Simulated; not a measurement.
# Single-point calculation, with input and output: GaP (part 1 of 2)

- system: GaP (slab, 22 atoms in the cell)
- method: DFT PBEsol, scalar-relativistic, plane waves, PAW, no spin polarisation

The structure derives from a Materials Project entry. It belongs to a series of runs on one base structure; here: (1 1 1) slab cut from the bulk. Figures and captions count atoms from 1; the log counts them from 0 in places.

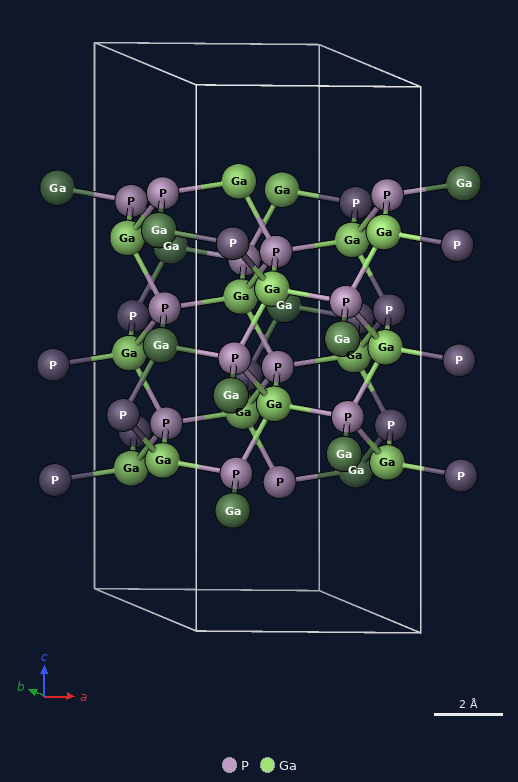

*The structure (ball-and-stick view of the cell of the calculation, with the vacuum cut short, seen slightly off an axis; neighbours outside the cell are drawn fainter). An atom can appear more than once, as a periodic image.*

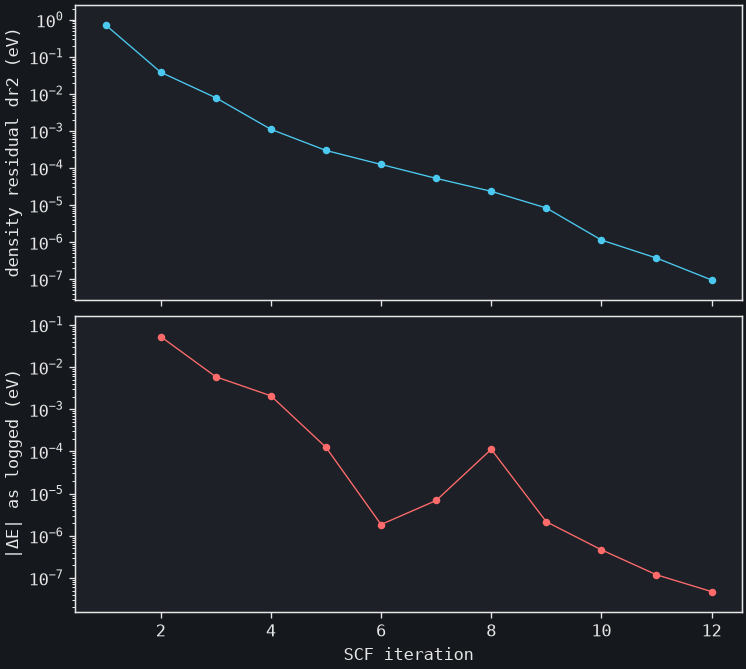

*Convergence of the self-consistent field: density residual dr2 and size of the energy change against the SCF iteration.*

The residual falls at every step.

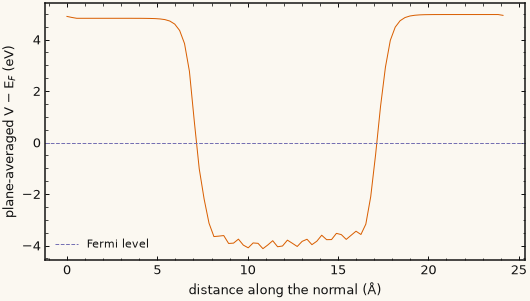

*Plane average of the electrostatic potential energy of an electron across the cell, from the Fermi level.*

The vacuum level lies 4.97 eV above the Fermi level on the upper side and 4.83 eV on the lower.

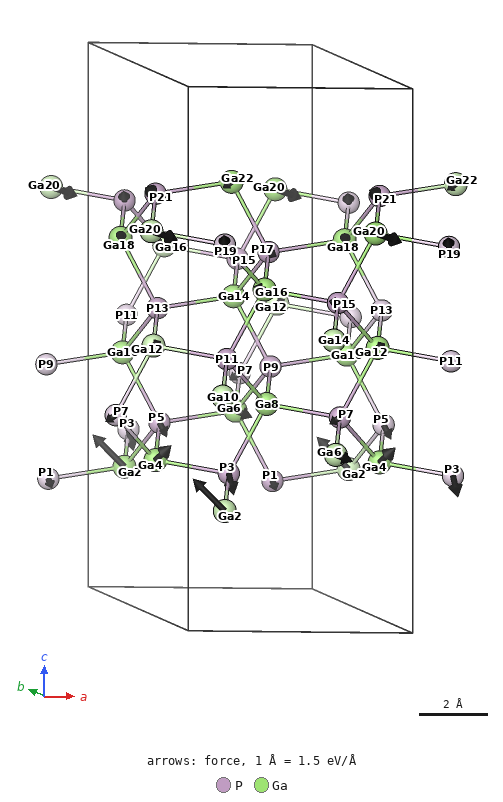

*Forces on the atoms as black arrows (ball-and-stick view of the cell of the calculation, with the vacuum cut short, seen slightly off an axis; neighbours outside the cell are drawn fainter; atoms are numbered from 1 in the order of the input); the smallest are left out.*

The largest act on Ga2 (2.03 eV/Å); Ga20 (1.54 eV/Å); Ga4 (1.11 eV/Å); P3 (1.06 eV/Å), among others. The geometry is not a stationary point of this energy.

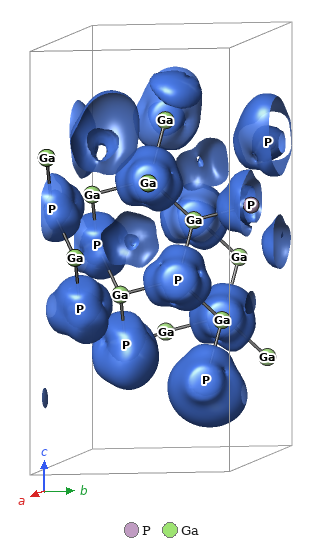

*Isosurface of the electron localisation function at 0.7 (blue), seen slightly off an axis. Only the valence region is drawn (cores and ρ < 0.01 e/Å³ removed). Sticks mark near contacts.*

Profiles from the grid: Ga–P (2.35 Å): the ELF is about 0.70 at the midpoint. The plotted fields are those of the smooth pseudo-waves, so they aren't physical inside the PAW spheres.

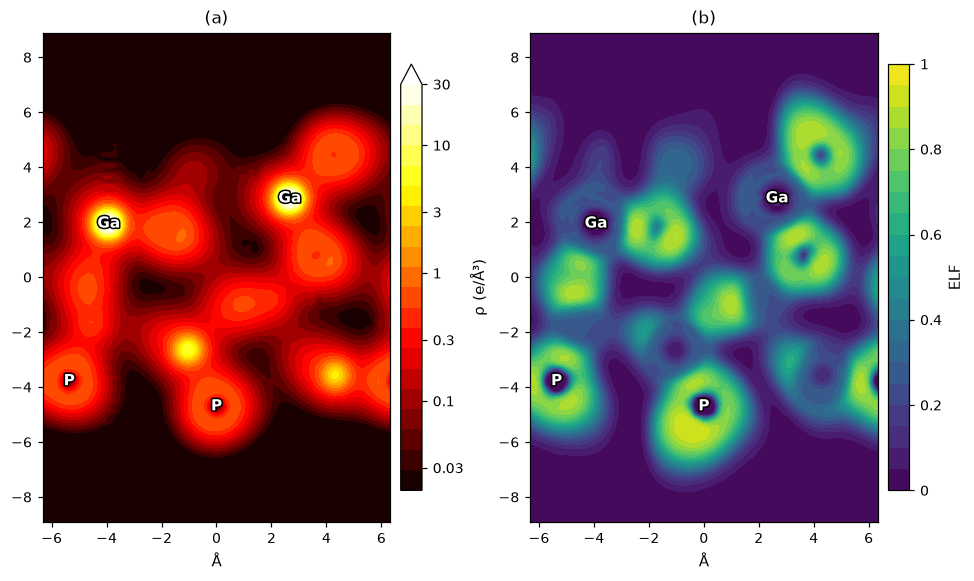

*(a) valence pseudo-density; (b) ELF on the (110) plane of the calculation cell, a cut from vacuum to vacuum.*

The section cuts through P and Ga sites. The density dies away to nearly zero in the vacuum. The strong features right at Ga lie inside the PAW spheres (semicore, d or f shells) and say nothing about bonding.

The input that produced these results follows, with the program's output.

## The input
```yaml
crystal:
  lattice:
    - [6.6385698084, 0.0, 0.0]
    - [-3.3192849042, 6.602727839, 0.0]
    - [0.0, 0.0, 24.4007771155]
  atoms:
    - { symbol: P, position: [0.7334917521, 0.8003168376, 0.3073672598] }
    - { symbol: Ga, position: [0.1245748851, 0.9158164369, 0.3168464233] }
    - { symbol: P, position: [0.2957649566, 0.2581965799, 0.3449458915] }
    - { symbol: Ga, position: [0.020181423, 0.3736961793, 0.3544250549] }
    - { symbol: P, position: [0.1913714945, 0.7160763223, 0.3825245232] }
    - { symbol: Ga, position: [0.5824546275, 0.8315759217, 0.3920036866] }
    - { symbol: P, position: [0.753644699, 0.1739560647, 0.4201031549] }
    - { symbol: Ga, position: [0.4780611654, 0.2894556641, 0.4295823183] }
    - { symbol: P, position: [0.6492512369, 0.6318358071, 0.4576817866] }
    - { symbol: Ga, position: [0.0403343699, 0.7473354064, 0.46716095] }
    - { symbol: P, position: [0.2115244414, 0.0897155495, 0.4952604183] }
    - { symbol: Ga, position: [0.9359409078, 0.2052151488, 0.5047395817] }
    - { symbol: P, position: [0.1071309793, 0.5475952919, 0.53283905] }
    - { symbol: Ga, position: [0.4982141123, 0.6630948912, 0.5423182134] }
    - { symbol: P, position: [0.6694041838, 0.0054750343, 0.5704176817] }
    - { symbol: Ga, position: [0.3938206501, 0.1209746336, 0.5798968451] }
    - { symbol: P, position: [0.5650107217, 0.4633547767, 0.6079963134] }
    - { symbol: Ga, position: [0.9560938547, 0.578854376, 0.6174754768] }
    - { symbol: P, position: [0.1272839262, 0.921234519, 0.6455749451] }
    - { symbol: Ga, position: [0.8517003925, 0.0367341184, 0.6550541085] }
    - { symbol: P, position: [0.022890464, 0.3791142614, 0.6831535767] }
    - { symbol: Ga, position: [0.4139735971, 0.4946138608, 0.6926327402] }
basis:
  ecutwfc: 420
kpoints:
  mp_grid: { grid: [5, 4, 1] }
hamiltonian:
  xc: pbesol
scf:
  occupations: { method: gaussian, width: 0.05 }
output:
  forces: true
  stress: true
  eigenvalues: true
  write_density: true
  write_potential: true
  elf: true
  volumetric_format: npy
efield:
  axis: 3
  dipole_correction: true
  ramp_width: 0.04
```

Launch command:
```bash
dft run input.yaml --threads 2 --pin off --max-ram 5120MiB --backend cpu --events-out ev --progress --plain --runs-dir out
```

## Log
```
Engine: dft, x86_64-unknown-linux-gnu
Pseudopotentials: kind: paw
Pseudopotential: P, paw, valence charge 5, recommended cutoff 420 eV (normal), P.paw
Pseudopotential: Ga, paw, valence charge 13, recommended cutoff 420 eV (normal), Ga.paw
Functional definition: PBEsol
  exchange = pbesol_x
  correlation = pbesol_c
Crystal: 22 atoms, lattice volume = 1069.551 Å³
Basis set: ecut = 420 eV, 20913 PW (Γ), exchange–correlation on 90×100×360 points (8 copies of the dense FFT grid, shifted against one another)
Bands: 121, of which v1, the nominal top of the filled ones, is band 99 counted from 1 (98 counted from 0)
Symmetry: 1 space group operations
Space group: P1 (ITA 1), of the structure as read, at distance tolerance 1.0e-4 Å
k-points: 11 of 20 (time reversal used)
Non-local potential: P, projectors of the file, l = 0: 2, l = 1: 2, l = 2: 2
Non-local potential: Ga, projectors of the file, l = 0: 2, l = 1: 2, l = 2: 3, l = 3: 1
PAW form: soft (Blöchl's): semilocal exchange-correlation on the pseudo side does not see the compensation charge
PAW frozen core: P, regenerated for the run's functional, and the local potential with it (the file was generated under x = pbe(κ = 0.804, μ = 0.2195149727645171), c = pbe(β = 0.06672455060314922))
PAW frozen core: Ga, regenerated for the run's functional, and the local potential with it (the file was generated under x = pbe(κ = 0.804, μ = 0.2195149727645171), c = pbe(β = 0.06672455060314922))
PAW one-centre angular grid: P, 110 points (default); XC on 64 Gauss nodes
PAW one-centre angular grid: Ga, 590 points (default); XC on 64 Gauss nodes
Initial density: superposition of atomic densities (neutral atoms: chi_scale 0, normalization atom), corrected by the library's trained network
Initial wavefunctions: pseudopotential atomic-orbital guess
Functional: x = pbesol(κ = 0.804, μ = 0.12345679012345678), c = pbesol(β = 0.046)
```

The PBEsol single point behind this (22 atoms in its input) took 2 min (wall time) on 2 threads of Intel Xeon Platinum 8259CL (Skylake/Cascade Lake), with a peak memory of 2.3 GiB. The host was shared, so the time is rough. The program was a development build.
